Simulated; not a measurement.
## Geometry relaxation, with input and output: ZrN (part 2 of 2)

The same run, continued: ZrN (Fm-3m, 2 atoms in the cell); DFT PBE, scalar-relativistic, plane waves, PAW, no spin polarisation; cutoff 420 eV, 16×16×16 k-mesh, Gaussian smearing of 0.1 eV. The structure derives from an entry of the Crystallography Open Database.

**What the program printed, continued**
```
relax step   6: F+E_penalty+E_count = -4571.31300046 eV  Δ(F+E_penalty+E_count) = +1.246e-5 eV  max|allowed force component| = 5.752e-30 eV/Å  Δτ_max = 0.0000 Å  P = +0.001 GPa  Ω = 24.249 Å³  energy of the carried Pulay correction = -1.366e-5 eV  (7 SCF iters, accepted)
iter 1 solved again at ethr=3.02e-8 eV; its pass at ethr=3.10e-3 eV (dr2=5.13e-6 eV) is discarded
SCF iter   1: F=—  HF=-4571.313003 eV  |F-HF|=—  |Δ(HF+E_count)|=         —  Δρ=4.67e-7  dr2=1.75e-11  ethr=3.02e-8  ⟨swp⟩=3.2  Hψ=14973  notcnv=0
eigensolver tolerance schedule: the retry pair's looser diagonalisation over-reported the residual by 293316.32 of it (diagonalisation noise at an unbounded share of the residual, at the tolerance the schedule requests for it); recorded, not acted on — ethr = c·dr2/N_el stays at c = 1.0e-1
SCF iter   2: F=—  HF=-4571.313000 eV  |F-HF|=—  |Δ(HF+E_count)|=   2.07e-6  Δρ=2.65e-7  dr2=7.05e-12  ethr=1.00e-12  ⟨swp⟩=2.9  Hψ=4016  notcnv=0
iter 3 did not close the SCF: its close was put off for the readings that it lacked (scf_convergence_deferred on its scf_iter line)
SCF iter   3: F=-4571.313000 eV  HF=-4571.313000 eV  |F-HF|=0.00e0  |Δ(HF+E_count)|=  3.64e-12  Δρ=1.64e-7  dr2=2.37e-12  ethr=1.00e-12  ⟨swp⟩=1.0  Hψ=1885  notcnv=0
iter 4 did not close the SCF: its close was put off for the readings that it lacked (scf_convergence_deferred on its scf_iter line)
SCF iter   4: F=-4571.313000 eV  HF=-4571.313000 eV  |F-HF|=0.00e0  |Δ(HF+E_count)|=  1.82e-12  Δρ=9.96e-8  dr2=7.98e-13  ethr=1.00e-12  ⟨swp⟩=1.0  Hψ=1885  notcnv=0
iter 5 did not close the SCF: its close was put off for the readings that it lacked (scf_convergence_deferred on its scf_iter line)
SCF iter   5: F=-4571.313000 eV  HF=-4571.313000 eV  |F-HF|=9.09e-13  |Δ(HF+E_count)|=    0.00e0  Δρ=7.70e-8  dr2=4.75e-13  ethr=1.00e-12  ⟨swp⟩=1.0  Hψ=1885  notcnv=0
iter 6 did not close the SCF: its close was put off for the readings that it lacked (scf_convergence_deferred on its scf_iter line)
SCF iter   6: F=-4571.313000 eV  HF=-4571.313000 eV  |F-HF|=0.00e0  |Δ(HF+E_count)|=    0.00e0  Δρ=5.48e-8  dr2=2.40e-13  ethr=1.00e-12  ⟨swp⟩=1.0  Hψ=1885  notcnv=0
SCF iter   7: F=-4571.313000 eV  HF=-4571.313000 eV  |F-HF|=2.73e-12  |Δ(HF+E_count)|=  2.73e-12  Δρ=4.34e-8  dr2=1.52e-13  ethr=1.00e-12  ⟨swp⟩=2.0  Hψ=5592  notcnv=0
SCF 7 converged in 7 iterations: F = -4571.313000 eV  dr2 = 1.52e-13
relax step   7: F+E_penalty+E_count = -4571.31300046 eV  Δ(F+E_penalty+E_count) = -9.095e-13 eV  max|allowed force component| = 7.494e-30 eV/Å  Δτ_max = 0.0000 Å  P = +0.001 GPa  Ω = 24.249 Å³  stress off target by 8.94e-4 GPa  SCF on the basis re-selected at this cell (its energy is not comparable with the rows above)  (7 SCF iters)
```

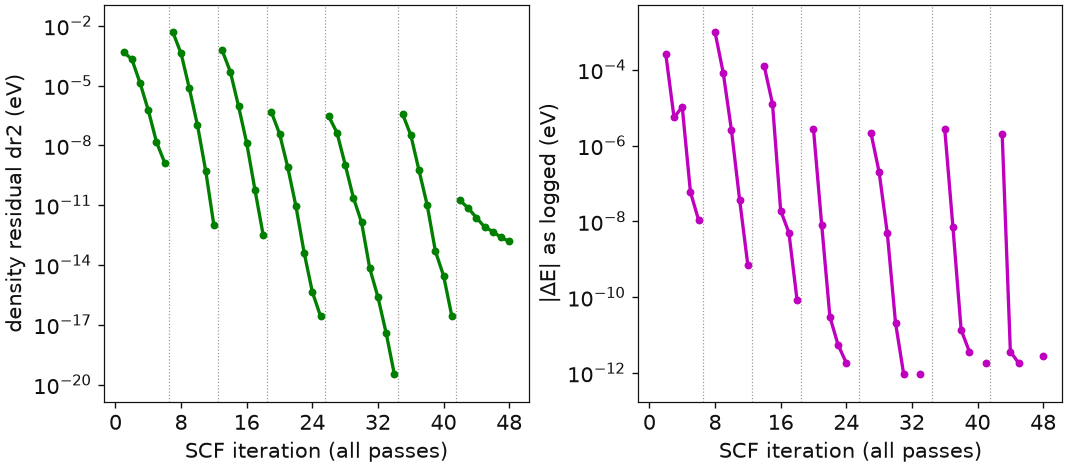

**Figure 1.** Convergence of the self-consistent field: density residual dr2 and size of the energy change against the SCF iteration. The dotted lines part the SCF passes of the relaxation: geometry steps, rejected trials and re-solves on a re-selected basis. The 7 passes take 6 to 9 iterations each, 48 in all.

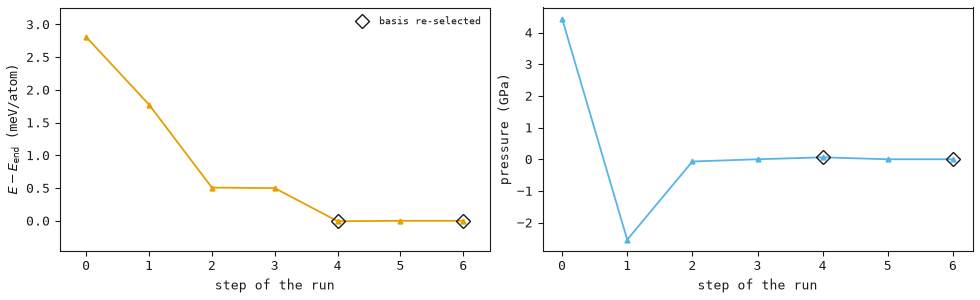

**Figure 2.** Progress of the relaxation, step by step (the first geometry is step 0 here and step 1 in the log).

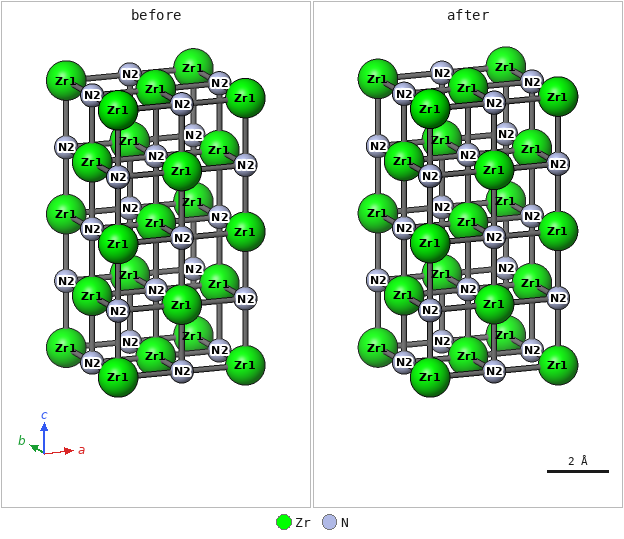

**Figure 3.** Before (left) and after (right) the relaxation, at one scale (ball-and-stick view of the cell 4 times as large as that of the calculation, set on its symmetry axes, repeated 1 × 1 × 2, seen at an oblique angle). No atom moves by more than 0.005 Å relative to the cell. The volume changes by +1.7 %, with a = b = c 4.568 → 4.595 Å (+0.6 %). Distances before and after: Zr1–N2 2.284 → 2.297 Å. The space group stays Fm-3m (No. 225). After 4 geometry steps the energy has fallen by 2.8 meV per atom. All forces vanish by symmetry, so only the cell relaxes. The pressure goes from 4.44 to 0.00 GPa. 1 further SCF at an unchanged geometry re-selected the plane-wave basis for the new cell. The energy change given includes the shifts at the re-selections in mid-walk, which come without any move. A last SCF at the same geometry on a re-selected plane-wave basis shifts the energy by next to nothing (0.0 meV per atom). (Atoms are counted from 1 in the order of the input.)

```
basis re-selected at this cell: Δ(F+E_penalty+E_count) = -9.095e-13 eV, ΔP = +0.000 GPa vs the last step (what re-selecting the basis moved, of the pressure what is left beyond the Pulay correction that the steps carried, after the strain that the cell walked since its last selection, with what the two solves' SCF thresholds leave and, on support functions, any second-order correction that the steps lacked; it is no measure of the basis error at this ecutwfc). This SCF's stress stands 8.94e-4 GPa from its target on what of the cell is left free (relax.cell.stress_tol is 5.00e-2 GPa) and its largest allowed force component is 7.49e-30 eV/Å (relax.f_tol is 5.00e-3 eV/Å): within both
SCF converged after 7 iterations
Free energy (F): -4571.313000 eV
Harris-Foulkes:  -4571.313000 eV  (|F-HF|=2.73e-12)
Internal energy: -4571.309226 eV  (E = F + TS)
E sigma→0 (E₀):  -4571.311113 eV
Entropy (-TS):   -0.003774 eV (-1.887 meV/atom)
Fermi energy:    17.562433 eV
--- Per-component energies (eV) ---
  E_band       = -27.960110
  E_kinetic    = 467.154401
  E_local      = -626.506170  (includes V_loc(G=0)·N_el)
  E_nonlocal   = 123.139420
  E_hartree    = 188.564665
  E_xc         = -224.169105
  E_vxc        = -270.613766  (∫ρ·V_xc dr)
  E_paw        = -3080.401578  (= ΣΔE_a)
  E_vpaw       = -98.263449  (= ΣTr[D̂ρ^β])
  E_aug_tail   = 0.000118  (compensation charges beyond the density's cutoff)
  E_ewald      = -1419.090977
  E_smearing   = -0.003774  (= −TS)
  E_closure    = -0.000000  (closes the sum)
  Σ components = -4571.313000   (vs F -4571.313000, Δ=0.00e0)
--- Forces (eV/Å), atoms counted from 1 ---
  atom   1  Zr    -0.00000000     0.00000000     0.00000000
  atom   2  N      0.00000000    -0.00000000     0.00000000
  max |Σ_I F_I| component: 7.10e-30 eV/Å
--- Stress (GPa, compression-positive) ---
        0.000894       0.000000      -0.000000
       -0.000000       0.000894      -0.000000
       -0.000000      -0.000000       0.000894
  P = ⅓ Tr σ = 0.0009 GPa (0.009 kbar)
--- Band table (eV; the first three rows and the last of 145) ---
  k-point 0: bands = ["-32.0421", "-9.6706", "-9.6706", "-9.6706", "1.3096", "14.9162", "14.9162", "14.9162", "17.1657", "17.1657", "17.1657", "19.1315", "19.1315"]
  k-point 1: bands = ["-32.0369", "-9.7189", "-9.6741", "-9.6741", "1.3884", "14.5691", "14.6812", "14.6812", "17.2865", "17.2865", "17.2883", "19.4238", "19.4238"]
  k-point 2: bands = ["-32.0222", "-9.8537", "-9.6842", "-9.6842", "1.6129", "13.7840", "14.1506", "14.1506", "17.5218", "17.5978", "17.5978", "20.1710", "20.1710"]
  k-point 144: bands = ["-31.8598", "-10.3027", "-10.3027", "-10.0806", "2.4346", "12.1550", "12.8264", "12.8264", "18.5754", "18.5754", "22.0569", "22.1220", "23.4266"]
--- Relaxed structure (5 steps of the walk, 5 accepted, 2 SCFs on fresh bases) ---
  F+E_penalty+E_count = -4571.31300046 eV   max|allowed force component| = 7.494e-30 eV/Å   (the final SCF, on the basis selected at the relaxed cell)
  cell:  # Å, volume = 24.2492 Å³
    - [1.416752270709016e-33, 2.297325879328797, 2.297325879328797]
    - [2.297325879328797, -1.7555148957085585e-34, 2.297325879328797]
    - [2.297325879328797, 2.297325879328797, -8.916901057567279e-35]
  atoms:
    - { symbol: Zr, position: [-8.712465947825086e-34, 6.18304035006927e-34, 5.058851195511091e-34] }
    - { symbol: N, position: [0.5, 0.5, 0.5] }
```

**Trajectory as extended XYZ (Å, eV, eV/Å), 7 frames, from step=1 to step=7**
```
2
Lattice="0.0000 2.2842 2.2842 2.2842 0.0000 2.2842 2.2842 2.2842 0.0000" Properties=species:S:1:pos:R:3:forces:R:3 step=1 energy=-4571.30738 pressure_GPa=4.44
Zr    0.0000    0.0000    0.0000    0.0000   0.0000   0.0000
N     2.2842    2.2842    2.2842    0.0000   0.0000   0.0000
2
Lattice="0.0000 2.3050 2.3050 2.3050 0.0000 2.3050 2.3050 2.3050 0.0000" Properties=species:S:1:pos:R:3:forces:R:3 step=2 energy=-4571.30945 pressure_GPa=-2.54
Zr    0.0000    0.0000    0.0000    0.0000   0.0000   0.0000
N     2.3050    2.3050    2.3050    0.0000   0.0000   0.0000
2
Lattice="0.0000 2.2973 2.2973 2.2973 0.0000 2.2973 2.2973 2.2973 0.0000" Properties=species:S:1:pos:R:3:forces:R:3 step=3 energy=-4571.31199 pressure_GPa=-0.07
Zr    0.0000    0.0000    0.0000    0.0000   0.0000   0.0000
N     2.2973    2.2973    2.2973    0.0000   0.0000   0.0000
2
Lattice="0.0000 2.2971 2.2971 2.2971 0.0000 2.2971 2.2971 2.2971 0.0000" Properties=species:S:1:pos:R:3:forces:R:3 step=4 energy=-4571.31200 pressure_GPa=0.00
Zr    0.0000    0.0000    0.0000    0.0000   0.0000   0.0000
N     2.2971    2.2971    2.2971    0.0000   0.0000   0.0000
2
Lattice="0.0000 2.2971 2.2971 2.2971 0.0000 2.2971 2.2971 2.2971 0.0000" Properties=species:S:1:pos:R:3:forces:R:3 step=5 energy=-4571.31301 pressure_GPa=0.06
Zr    0.0000    0.0000    0.0000    0.0000   0.0000   0.0000
N     2.2971    2.2971    2.2971    0.0000   0.0000   0.0000
2
Lattice="0.0000 2.2973 2.2973 2.2973 0.0000 2.2973 2.2973 2.2973 0.0000" Properties=species:S:1:pos:R:3:forces:R:3 step=6 energy=-4571.31300 pressure_GPa=0.00
Zr    0.0000    0.0000    0.0000    0.0000   0.0000   0.0000
N     2.2973    2.2973    2.2973    0.0000   0.0000   0.0000
2
Lattice="0.0000 2.2973 2.2973 2.2973 0.0000 2.2973 2.2973 2.2973 0.0000" Properties=species:S:1:pos:R:3:forces:R:3 step=7 energy=-4571.31300 pressure_GPa=0.00
Zr    0.0000    0.0000    0.0000    0.0000   0.0000   0.0000
N     2.2973    2.2973    2.2973    0.0000   0.0000   0.0000
```

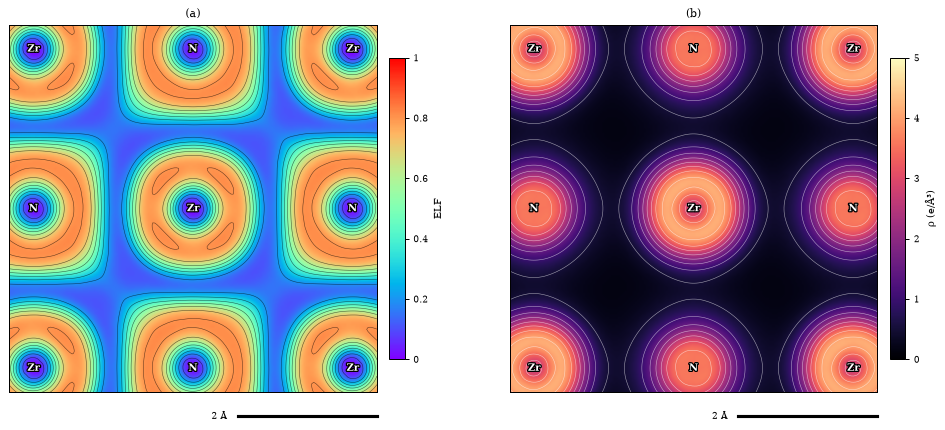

**Figure 4.** (a) ELF; (b) valence pseudo-density on the (001) plane of the conventional cell. Zr–N (2.30 Å): the density is about 0.45 e/Å³ at the midpoint; the ELF peaks at about 0.80 in the valence shell of N, 0.7 Å from its nucleus, and drops to about 0.15 between the two atoms; no shared pair; the contact is polar. Away from the nuclei the density in this plane falls to 0.17 e/Å³ at its lowest. The strong features right at Zr lie inside the PAW spheres (semicore, d or f shells) and say nothing about bonding. In a PAW calculation such maps are meaningful between the atoms, not at the nuclei.

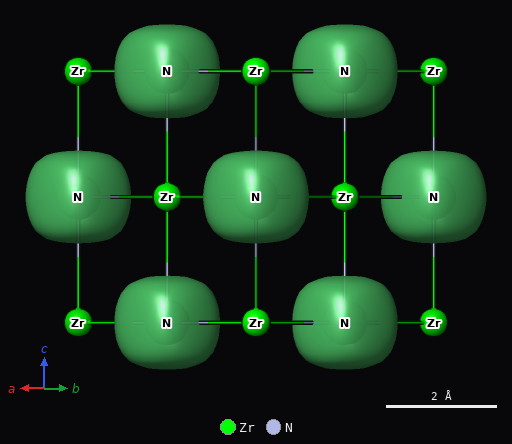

**Figure 5.** Isosurface of the electron localisation function at 0.65 (green), seen along [110]. Only the valence region is drawn (cores and ρ < 0.01 e/Å³ removed). Sticks mark near contacts. The outline is the cell set on symmetry axes. Values along some short contacts: Zr–N (2.30 Å): the ELF peaks at about 0.80 in the valence shell of N, 0.7 Å from its nucleus, and drops to about 0.15 between the two atoms (a polar contact without a shared pair, in a metal).

This output came from the following input.

**The input**
```yaml
crystal:
  lattice:
    - [0.0, 2.28423, 2.28423]
    - [2.28423, 0.0, 2.28423]
    - [2.28423, 2.28423, 0.0]
  atoms:
    - { symbol: Zr, position: [0.0, 0.0, 0.0] }
    - { symbol: "N", position: [0.5, 0.5, 0.5] }
basis:
  ecutwfc: 420
kpoints:
  mp_grid: { grid: [16, 16, 16] }
hamiltonian:
  xc: pbe
scf:
  occupations: { method: gaussian, width: 0.1 }
output:
  forces: true
  stress: true
  eigenvalues: true
  write_density: true
  write_potential: true
  elf: true
  volumetric_format: npy
relax:
  adjacent_minimum: "off"
  f_tol: 0.005
  max_steps: 80
  cell: { stress_tol: 0.05 }
```

Launched with:
```bash
dft run input.yaml --threads 1 --pin off --max-ram 2560MiB --backend cpu --events-out ev --progress --plain --runs-dir out
```

**Results in brief**

| quantity | value |
| --- | --- |
| outcome | converged |
| space group (tolerance 0.01 Å) | Fm-3m (225) |
| electrons treated | 17 |
| free energy | −4571.3130 eV |
| Fermi energy | 17.562 eV |
| gap on the k-point mesh | none (metallic) |
| pressure | 0.00 GPa |
| final volume | 24.25 Å³ |
| largest force (length of the vector) at the end | under 0.001 eV/Å |
| final cell | a = 3.249 Å, b = 3.249 Å, c = 3.249 Å, α = 60.00°, β = 60.00°, γ = 60.00° |
| hardware | 1 thread of Intel Xeon @ 2.50GHz (Skylake/Cascade Lake), 32 GiB of memory available, shared host |
| wall time | 35 s |
| peak memory | 0.41 GiB |

**Remarks**

The cell holds an odd number of electrons but the run has no spin polarisation.
